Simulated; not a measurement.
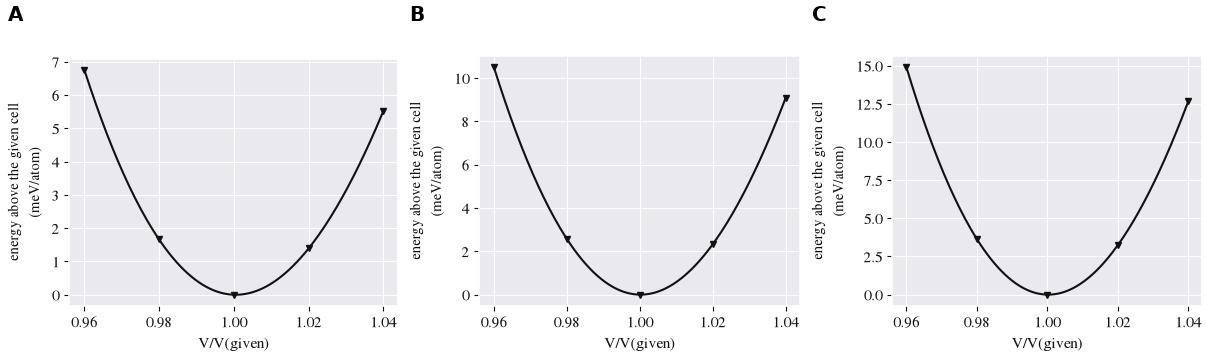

Each panel shows the energy above the given cell against V/V(given) for one of these solids: LiHfSe₂, P-3m1 (No. 164), 18.3 Å³/atom; ScB₂, P6/mmm (No. 191), 9.6 Å³/atom; TaP, I4_1/amd (No. 141), 15.1 Å³/atom.

Calculation: plane-wave density functional theory, PAW datasets, Gaussian smearing 0.05 eV: equation of state, the given zero-pressure cell scaled in volume with shape and atoms relaxed (as far as symmetry leaves them free). Level: revPBE with D3(BJ), no spin polarisation. The state reached is without moments.

> Which panel belongs to which solid?

A is LiHfSe₂ (energy above the given cell from 0.00 meV/atom to 6.76 meV/atom); B is ScB₂ (energy above the given cell from 0.00 meV/atom to 10.49 meV/atom); C is TaP (energy above the given cell from 0.00 meV/atom to 14.89 meV/atom).

For LiHfSe₂, limits of the calculation: no spin-orbit coupling, which matters for these elements.

For TaP, limits of the calculation: no spin-orbit coupling, which matters for these elements.

Time and hardware: 15 of the runs behind this (inputs of 3 to 4 atoms) needed 1.4 to 9.1 s of wall time each (median 6.9 s), on 4 threads of Arm Neoverse V1 or Arm Neoverse V2. The hosts were shared, so the times are rough. The program was a development build.
